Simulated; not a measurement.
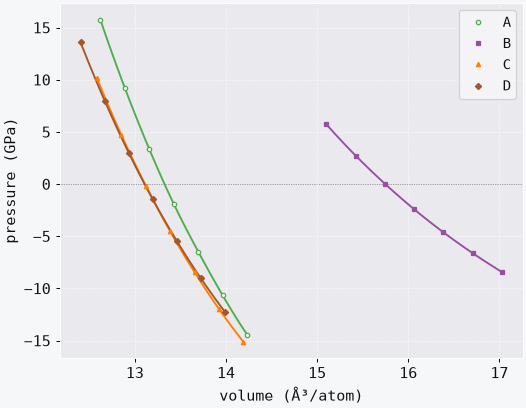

The plot gives the computed pressure against volume, with one curve for each compound, for AlIr, AlRh, AlRu and TiAl (all in space group Pm-3m (No. 221)). The labels are replaced by letters.

Computed with an electronic-structure code: plane-wave DFT, no spin polarisation; energies at scaled volumes of the given cell, shape and fractions fixed, counted from the fit's minimum, third-order Birch-Murnaghan fit. Level: PBE0.

k mesh 6×6×6; occupations Fermi–Dirac; smearing width 0.05 eV; potentials built-in PAW; wave cutoff 420 eV; density cutoff 1680 eV.

Which letter stands for which compound?

Answer. A: AlIr; B: TiAl; C: AlRu; D: AlRh.

Limits of the calculation: coarse k mesh (AlIr, AlRu, AlRh).

Time and hardware: 4 timed runs behind this (PBE0 equation of state; inputs of 2 atoms) took 72 s to 5.7 min of wall time each, on 2 threads of AMD EPYC 7R13 (Zen 3). The hosts were shared, and the program was a development build.
